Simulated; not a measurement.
```
CELL_PARAMETERS angstrom
6.16000 0.00000 0.00000
0.00000 6.16000 0.00000
0.00000 0.00000 6.16000
ATOMIC_POSITIONS crystal
Te 0.50000 0.00000 0.00000
Te 0.00000 0.50000 0.00000
Te 0.00000 0.00000 0.50000
Te 0.50000 0.50000 0.50000
In 0.00000 0.00000 0.00000
In 0.50000 0.50000 0.00000
In 0.50000 0.00000 0.50000
In 0.00000 0.50000 0.50000
```

Space group Fm-3m; computed pressure about 3 GPa in this cell.

Level of theory: Kohn-Sham DFT of a periodic cell, PBE, spin-orbit coupling, built-in PAW.

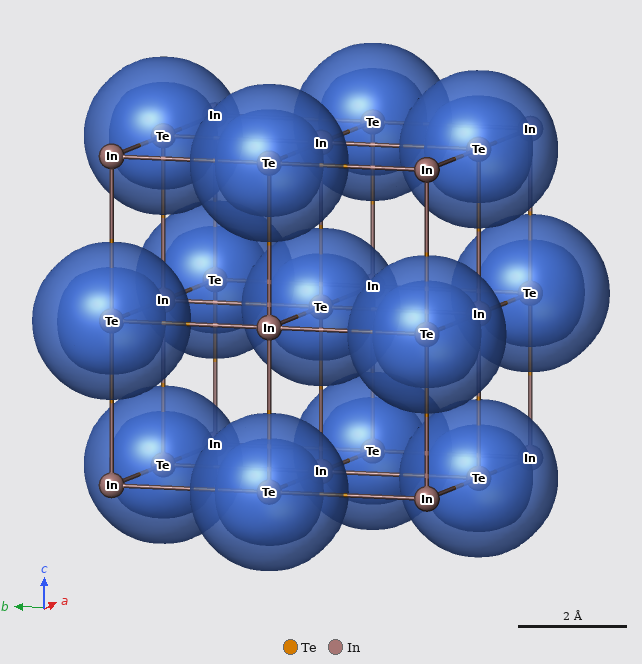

InTe. Isosurface of the ELF at 0.55 (blue), seen at an oblique angle. Only the valence region is drawn (cores and ρ < 0.01 e/Å³ removed). Sticks mark near contacts.

In a PAW calculation such maps are meaningful between the atoms, not at the nuclei.

**Identify the bonds, lone pairs and shells in this picture.**

The surface consists of four regions wrapped around Te (the valence shell of each), counted in one cell of 8 atoms. Regions shared between cells count once. Along the contacts the grid gives the following. In–Te (3.08 Å): the ELF peaks at about 0.65 in the valence shell of Te, 1.3 Å from its nucleus, and drops to about 0.25 between the two atoms.

**Does the calculation give a band gap?**

It has no gap at the Fermi level at this level of theory.

Time and hardware: the PBE band structure with spin-orbit coupling behind this (2 atoms in its input) took 21 s of wall time on 2 threads of Arm Neoverse V1, with a peak memory of 0.6 GiB. Command: `dft run input.yaml --threads 2 --pin off --max-ram 5632MiB --backend cpu --events-out ev --progress --plain --runs-dir out`. The host was shared with other jobs. The program was a development build.
